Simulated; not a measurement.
A series of calculations on Al$_{6}$Cd$_{3}$S$_{11}$

## 1. Relaxation

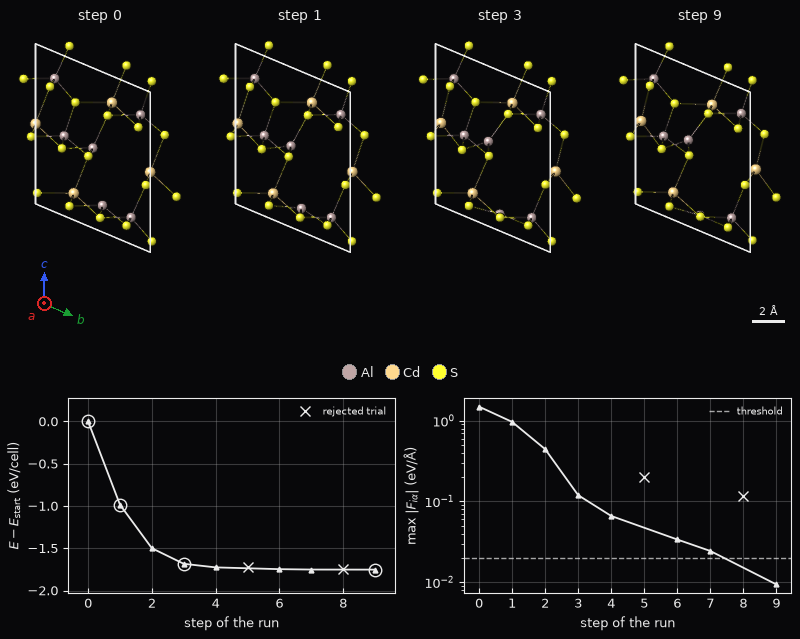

Frames of a relaxation of a defect cell of composition Al6Cd3S11 (cell charge +2), marked on the history of the run. A ball-and-stick model of the cell of the calculation (origin shifted), seen along the a axis.

Case: S vacancy after atom 18 has jumped, atoms relaxed.

Computed with DFT PBE, scalar-relativistic, plane waves, PAW.

Input
```yaml
crystal:
  lattice:
    - [2.8175422619, -2.8175422619, -5.1369389462]
    - [-5.6350845237, -5.6350845237, 0.0]
    - [-2.8175422619, 8.4526267856, -5.1369389462]
  atoms:
    - { symbol: Al, position: [0.1666666667, 0.4166666667, 0.3333333333] }
    - { symbol: Al, position: [0.8333333333, 0.0833333333, 0.6666666667] }
    - { symbol: Al, position: [0.5, 0.75, 1.0] }
    - { symbol: Al, position: [0.0, 0.0, 0.0] }
    - { symbol: Al, position: [0.6666666667, 0.6666666667, 0.3333333333] }
    - { symbol: Al, position: [0.3333333333, 0.3333333333, 0.6666666667] }
    - { symbol: Cd, position: [0.6666666667, 0.1666666667, 0.3333333333] }
    - { symbol: Cd, position: [0.3333333333, 0.8333333333, 0.6666666667] }
    - { symbol: Cd, position: [0.0, 0.5, 0.0] }
    - { symbol: S, position: [0.4828262396, 0.3966101747, 0.249525156] }
    - { symbol: S, position: [0.1494929063, 0.0632768414, 0.5828584894] }
    - { symbol: S, position: [0.8161595729, 0.729943508, 0.9161918227] }
    - { symbol: S, position: [0.9972006718, 0.62711193, 0.2704479326] }
    - { symbol: S, position: [0.6638673385, 0.2937785967, 0.6037812659] }
    - { symbol: S, position: [0.3305340051, 0.9604452634, 0.9371145993] }
    - { symbol: S, position: [0.8269756212, 0.1808402905, 0.9053757744] }
    - { symbol: S, position: [0.4936422879, 0.8475069572, 0.2387091077] }
    - { symbol: S, position: [0.0263308007, 0.1287709381, 0.2413178037] }
    - { symbol: S, position: [0.6929974674, 0.7954376047, 0.574651137] }
    - { symbol: S, position: [0.359664134, 0.4621042714, 0.9079844703] }
total_charge: 2
basis:
  ecutwfc: 420
kpoints:
  mp_grid: { grid: [4, 4, 4] }
hamiltonian:
  xc: pbe
scf:
  occupations: { method: gaussian, width: 0.05 }
output:
  forces: true
  stress: true
  eigenvalues: true
relax:
  adjacent_minimum: "off"
  f_tol: 0.02
  max_steps: 50
```

Command:
```bash
dft run input.yaml --threads 4 --pin off --max-ram 9216MiB --backend cpu --events-out ev --progress --plain --runs-dir out
```

Q: What happens along the run?

A: After 7 accepted moves (9 points after the start) the energy has fallen by 1.753 eV per cell of the calculation. The largest force component goes from 1.5 to 0.0094 eV/Å. The line search rejected the trial steps at points 5, 8 of the run, counted from 0. Al6 moves most: 0.71 Å along [2 −1 1]. Largest moves by element: Al 0.71 Å, Cd 0.59 Å, S 0.22 Å. The lattice vectors keep their values. Some distances before and after: Cd8–S15 2.567 → 2.465 Å, Al6–S20 2.280 → 2.191 Å, Cd8–S19 2.567 → 2.495 Å, Al1–S10 2.274 → 2.203 Å. Among the angles between lasting bonds that change: Al6–S11–Cd8 110.4° → 84.7°, S15–Cd8–S19 115.2° → 135.8°, S14–Al6–S20 105.8° → 123.5°. From step 0 to 1: Al atoms move most (0.20 Å), energy −0.985 eV per cell of the calculation. From step 1 to 3: Al1 moves most (0.39 Å), energy −0.699 eV per cell of the calculation. From step 3 to 9: Cd8 moves most (0.26 Å), energy −68.8 meV per cell of the calculation.

```tsv
step	E − E(0), meV/atom	largest force component, eV/Å	note
0	0.00	1.4967	
1	-49.26	0.9694	
2	-74.98	0.4456	
3	-84.20	0.1198	
4	-86.32	0.0662	
5	-86.22	0.2001	rejected
6	-87.36	0.0338	
7	-87.60	0.0244	
8	-87.40	0.1172	rejected
9	-87.64	0.0094
```

Limits of the set-up: the periodic images lie only 6.5 Å apart, so the values are limited by the cell's size; the cell is charged, on a uniform background, and energies carry no finite-size correction.

## 2. Relaxation

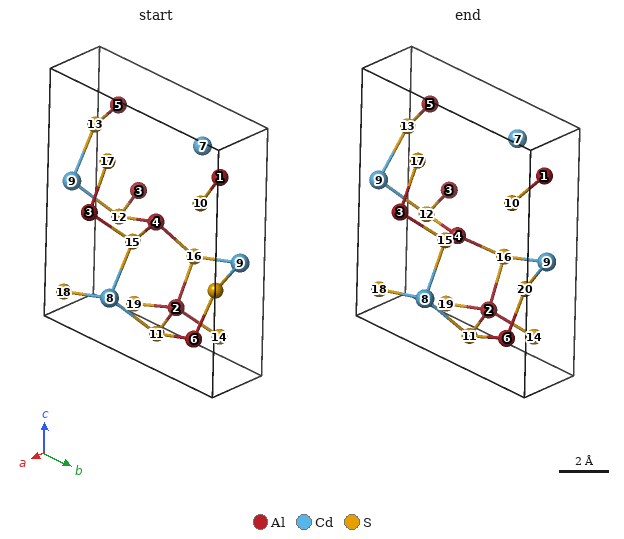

The structure of a defect cell of composition Al6Cd3S11 (cell charge +2) before (left) and after (right) a relaxation, at one scale.

Style: ball-and-stick. Shown: the cell of the calculation (origin shifted), slightly off an axis.

Case: S vacancy, atoms relaxed.

Theory: DFT PBE, scalar-relativistic, plane waves, PAW.

Input
```yaml
crystal:
  lattice:
    - [2.8175422619, -2.8175422619, -5.1369389462]
    - [-5.6350845237, -5.6350845237, 0.0]
    - [-2.8175422619, 8.4526267856, -5.1369389462]
  atoms:
    - { symbol: Al, position: [0.1666666667, 0.4166666667, 0.3333333333] }
    - { symbol: Al, position: [0.8333333333, 0.0833333333, 0.6666666667] }
    - { symbol: Al, position: [0.5, 0.75, 1.0] }
    - { symbol: Al, position: [0.0, 0.0, 0.0] }
    - { symbol: Al, position: [0.6666666667, 0.6666666667, 0.3333333333] }
    - { symbol: Al, position: [0.3333333333, 0.3333333333, 0.6666666667] }
    - { symbol: Cd, position: [0.6666666667, 0.1666666667, 0.3333333333] }
    - { symbol: Cd, position: [0.3333333333, 0.8333333333, 0.6666666667] }
    - { symbol: Cd, position: [0.0, 0.5, 0.0] }
    - { symbol: S, position: [0.4828262396, 0.3966101747, 0.249525156] }
    - { symbol: S, position: [0.1494929063, 0.0632768414, 0.5828584894] }
    - { symbol: S, position: [0.8161595729, 0.729943508, 0.9161918227] }
    - { symbol: S, position: [0.9972006718, 0.62711193, 0.2704479326] }
    - { symbol: S, position: [0.6638673385, 0.2937785967, 0.6037812659] }
    - { symbol: S, position: [0.3305340051, 0.9604452634, 0.9371145993] }
    - { symbol: S, position: [0.8269756212, 0.1808402905, 0.9053757744] }
    - { symbol: S, position: [0.4936422879, 0.8475069572, 0.2387091077] }
    - { symbol: S, position: [0.1603089546, 0.5141736238, 0.572042441] }
    - { symbol: S, position: [0.6929974674, 0.7954376047, 0.574651137] }
    - { symbol: S, position: [0.359664134, 0.4621042714, 0.9079844703] }
total_charge: 2
basis:
  ecutwfc: 420
kpoints:
  mp_grid: { grid: [4, 4, 4] }
hamiltonian:
  xc: pbe
scf:
  occupations: { method: gaussian, width: 0.05 }
output:
  forces: true
  stress: true
  eigenvalues: true
relax:
  adjacent_minimum: "off"
  f_tol: 0.02
  max_steps: 50
```

Command:
```bash
dft run input.yaml --threads 4 --pin off --max-ram 9216MiB --backend cpu --events-out ev --progress --plain --runs-dir out
```

Q: Summarise the run.

A: Al4 moves most: 0.75 Å roughly along [0 −1 −1]. By element the largest moves are Al 0.75 Å, Cd 0.60 Å, S 0.23 Å. The cell doesn't change. Among the contacts that change: Cd7–S17 2.567 → 2.453 Å, Cd7–S14 2.567 → 2.465 Å, Cd8–S18 2.567 → 2.665 Å, Al4–S12 2.280 → 2.184 Å. Bond angles that change, for instance: Al1–S10–Al5 113.7° → 95.8°, Al4–S15–Cd8 110.4° → 93.0°, Al1–S18–Cd8 103.8° → 86.8°. The energy falls by 1.845 eV per cell of the calculation in 7 accepted moves (10 points after the start). Largest force component: 1.5 eV/Å at the start, 0.015 eV/Å at the end. The line search rejected the trial steps at points 6, 8 of the run, counted from 0. 1 step only repeated the SCF at the same geometry.

Limits of the set-up: the periodic images lie only 6.5 Å apart, so the values are limited by the cell's size; the cell is charged, on a uniform background, and energies carry no finite-size correction.

## 3. Path

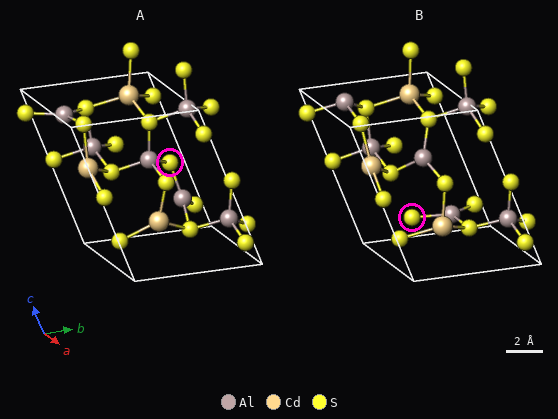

The two relaxed end points of a path for a defect cell of composition Al6Cd3S11 (cell charge +2) with an S vacancy (20 atoms in the cell). A ball-and-stick model of the simulation cell (origin moved), seen from a free direction. The moving atom is ringed, with any periodic copies. Bonds to atoms that aren't drawn are left out.

Theory: DFT PBE, scalar-relativistic, plane waves, PAW.

Input file:
```yaml
crystal:
  lattice:
    - [2.8175422619, -2.8175422619, -5.1369389462]
    - [-5.6350845237, -5.6350845237, 0.0]
    - [-2.8175422619, 8.4526267856, -5.1369389462]
  atoms:
    - { symbol: Al, position: [0.211125225, 0.5026907942, 0.3717540364] }
    - { symbol: Al, position: [0.8367427083, 0.0884160755, 0.6596971736] }
    - { symbol: Al, position: [0.4934963049, 0.7406156622, 0.9978056792] }
    - { symbol: Al, position: [-0.0090460127, -0.0619153587, -0.0763979881] }
    - { symbol: Al, position: [0.674143511, 0.6662733983, 0.3375289701] }
    - { symbol: Al, position: [0.3385290043, 0.3400435034, 0.6723972129] }
    - { symbol: Cd, position: [0.5836535327, 0.1598172588, 0.3529668489] }
    - { symbol: Cd, position: [0.3505326337, 0.8587512554, 0.674126444] }
    - { symbol: Cd, position: [0.0138098581, 0.4728810949, -0.0032914539] }
    - { symbol: S, position: [0.4818444032, 0.3929554114, 0.2496947579] }
    - { symbol: S, position: [0.1543551117, 0.0699204097, 0.5764074764] }
    - { symbol: S, position: [0.812532118, 0.7016999612, 0.9159474226] }
    - { symbol: S, position: [0.9963810986, 0.6308092747, 0.2644654318] }
    - { symbol: S, position: [0.6712817298, 0.3114947354, 0.6105043737] }
    - { symbol: S, position: [0.3322967235, 0.964768705, 0.9437356794] }
    - { symbol: S, position: [0.8169308791, 0.1648449403, 0.8985611958] }
    - { symbol: S, position: [0.4863706949, 0.8348280991, 0.2367029587] }
    - { symbol: S, position: [0.1588273562, 0.5332989894, 0.5874404858] }
    - { symbol: S, position: [0.7023143914, 0.7981959306, 0.5768890152] }
    - { symbol: S, position: [0.3675479275, 0.4508389212, 0.9117464757] }
total_charge: 2
basis:
  ecutwfc: 420
kpoints:
  mp_grid: { grid: [4, 4, 4] }
hamiltonian:
  xc: pbe
scf:
  occupations: { method: gaussian, width: 0.05 }
output:
  forces: true
neb:
  images: 3
  f_tol: 0.05
  max_iterations: 60
  order_check: false
  final_atoms:
    - { symbol: Al, position: [0.1419768943, 0.395491817, 0.2636168609] }
    - { symbol: Al, position: [0.8635134492, 0.0784559522, 0.6635068587] }
    - { symbol: Al, position: [0.4871203214, 0.7557775192, 1.009510709] }
    - { symbol: Al, position: [-0.0251156422, -0.0068799147, -0.0040242349] }
    - { symbol: Al, position: [0.6557945882, 0.6717160572, 0.3317585286] }
    - { symbol: Al, position: [0.3986509361, 0.2942403278, 0.7045952091] }
    - { symbol: Cd, position: [0.6491164919, 0.1621912546, 0.3370339566] }
    - { symbol: Cd, position: [0.4037445148, 0.8825136311, 0.6988279033] }
    - { symbol: Cd, position: [-0.0358787315, 0.5012609607, -0.012862328] }
    - { symbol: S, position: [0.4798451132, 0.3985415459, 0.2575022766] }
    - { symbol: S, position: [0.1822409319, 0.0617857013, 0.5781524488] }
    - { symbol: S, position: [0.7872696839, 0.7283953456, 0.9071066278] }
    - { symbol: S, position: [0.9866194333, 0.6399387916, 0.2627558828] }
    - { symbol: S, position: [0.6943173067, 0.3012765082, 0.610573588] }
    - { symbol: S, position: [0.3101391915, 0.9587809701, 0.9423443771] }
    - { symbol: S, position: [0.813479927, 0.1754218289, 0.8965465496] }
    - { symbol: S, position: [0.4713962645, 0.8527219287, 0.2463915783] }
    - { symbol: S, position: [0.0103440548, 0.1285605842, 0.2393204565] }
    - { symbol: S, position: [0.7227576274, 0.7874949204, 0.5728308734] }
    - { symbol: S, position: [0.3423586888, 0.4681406462, 0.9224694369] }
```

Launched with:
```bash
dft run input.yaml --threads 4 --pin off --max-ram 9216MiB --backend cpu --events-out ev --progress --plain --runs-dir out
```

**What barrier does the band find between them, and by what path?**

The energy climbs by 1.43 eV to image 2 and then falls by 1.36 eV, so the end point sits at +0.07 eV. It is a vacancy jump: a nearby atom moves into the empty site and leaves its own site empty. An S atom travels furthest, 3.83 Å from end to end, roughly along [−1 −2 −2], on a path that bends up to 0.40 Å away from the straight line. At the highest image its nearest neighbour (Al) is 2.14 Å away, against 2.19 Å at the start, and the surrounding atoms stand up to 0.60 Å off the mean of their end positions. The band is converged.

Energies of the converged images:

| image | path (Å) | E (eV) |
| --- | --- | --- |
| 0 | 0.00 | 0.000 |
| 1 | 1.66 | 0.720 |
| 2 | 3.31 | 1.427 |
| 3 | 4.30 | 0.533 |
| 4 | 5.30 | 0.072 |

The geometry at the top of the path:

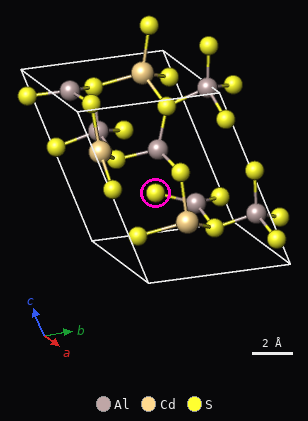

Limits of the set-up: the periodic images lie only 6.5 Å apart, so the values are limited by the cell's size; the cell is charged, on a uniform background, and energies carry no finite-size correction.

Wall-clock times with 20 atoms in the input: PBE relaxation (2 runs), 3.8 to 4.1 min each; PBE path search, 13 min. They ran on 4 threads of Intel Xeon Platinum 8581C (Emerald Rapids). This isn't a like-for-like benchmark. The hosts were shared, and the program was a development build.
